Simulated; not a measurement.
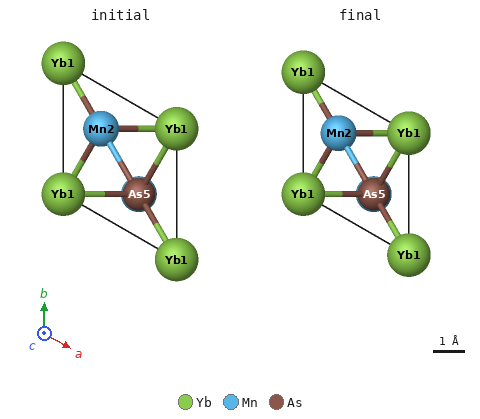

The structure of a crystal of YbMn₂As₂ (set up in P-3m1) before (left) and after (right) a relaxation, at one scale.

A ball-and-stick model of the cell of the calculation, seen along the c axis.

Method: DFT PBE, scalar-relativistic, plane waves, PAW. Settings: plane-wave cutoff 420 eV; k-point mesh 9 × 9 × 6; occupations gaussian; smearing width 0.05 eV; collinear spin; cell and atoms relaxed; force threshold 0.005 eV/Å; at most 80 steps.

**Summarise the run.**

Over 4 accepted moves (6 points after the start) the energy falls by 0.481 eV per cell of the calculation. Largest force component: 0.1 eV/Å at the start, 0.0036 eV/Å at the end. Pressure: −6.16 GPa at the start and −0.02 GPa at the end. The line search rejected the trial step at point 2 of the run, counted from 0. At 1 point the geometry stayed and the basis and grid were re-selected for the new cell (energy shift of 3.3 meV per cell of the calculation at most each time). The largest moves relative to the cell, 0.023 Å, are those of Mn atoms. Largest moves by element: Mn 0.023 Å, As 0.021 Å. Yb stays in place. The volume changes by −15.4 %, with a = b 4.240 → 3.952 Å (−6.8 %), c 6.987 → 6.809 Å (−2.6 %). Among the contacts that change: Mn–Mn 2.967 → 2.780 Å, As–Mn 2.588 → 2.424 Å, As–Yb 3.048 → 2.901 Å, As–Mn 2.515 → 2.407 Å. Bond angles that change, for instance: As–Yb–As 88.1° → 85.9°, As–Yb–As 91.9° → 94.1°. The space group stays P-3m1 (No. 164). The run may lie on a higher electronic state than the lowest, so the end point isn't shown to be the ground-state structure. The run took 75 s on 8 threads of Arm Neoverse V2 (shared host), peak memory 1.1 GiB.

Limits of the set-up: 4f states are treated without a Hubbard U.
